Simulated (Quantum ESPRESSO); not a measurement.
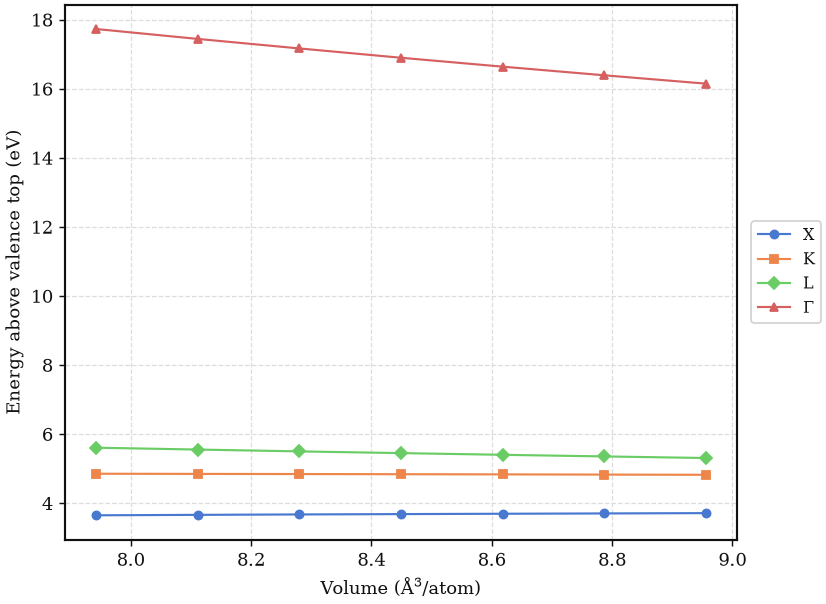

Lowest conduction level at each named k point, counted from the valence-band top at X.

System: rocksalt LiH, space group Fm-3m, 2 atoms in the primitive cell. The cell is scaled uniformly. Level of theory: r2SCAN, SG15 PBE 1.2, no spin polarisation, no spin-orbit coupling, 8×8×8 k mesh, 952 eV cutoff, Fermi-Dirac smearing of 0.05 eV; code Quantum ESPRESSO 7.5.

How does each level move from 7.94 Å³/atom to 8.96 Å³/atom?

Answer. X rises by 0.06 eV, K stays within 0.03 eV, L falls by 0.30 eV and Γ falls by 1.58 eV.

What are the deformation potentials dE/d ln V?

Answer. Straight lines against ln V have slopes of +0.5 eV at X, −0.3 eV at K, −2.5 eV at L and −13.2 eV at Γ.

Which of these conduction levels is lowest, and does that change?

Answer. The lowest is the one at X, over the whole range, so among these points the gap stays direct.

The values:
| volume | X (eV) | K (eV) | L (eV) | Γ (eV) |
| --- | --- | --- | --- | --- |
| 7.94 Å³/atom | 3.65 | 4.85 | 5.61 | 17.73 |
| 8.11 Å³/atom | 3.66 | 4.85 | 5.55 | 17.44 |
| 8.28 Å³/atom | 3.67 | 4.84 | 5.50 | 17.17 |
| 8.45 Å³/atom | 3.68 | 4.84 | 5.45 | 16.90 |
| 8.62 Å³/atom | 3.69 | 4.83 | 5.40 | 16.64 |
| 8.79 Å³/atom | 3.70 | 4.83 | 5.35 | 16.39 |
| 8.96 Å³/atom | 3.71 | 4.82 | 5.31 | 16.15 |

The potentials were made for another functional. LDA, GGA and most meta-GGA functionals understate gaps.

Cost: 7 timed runs behind this (r2SCAN single point; inputs of 2 atoms) needed 11 to 14 s of wall time each (median 12 s), on 4 MPI ranks of Intel Xeon 6975P-C (Granite Rapids). Launch command: `OMP_NUM_THREADS=1 mpirun -n 4 pw.x -nk 4 -in pw.in > pw.out`. The hosts were shared, so the times are rough.
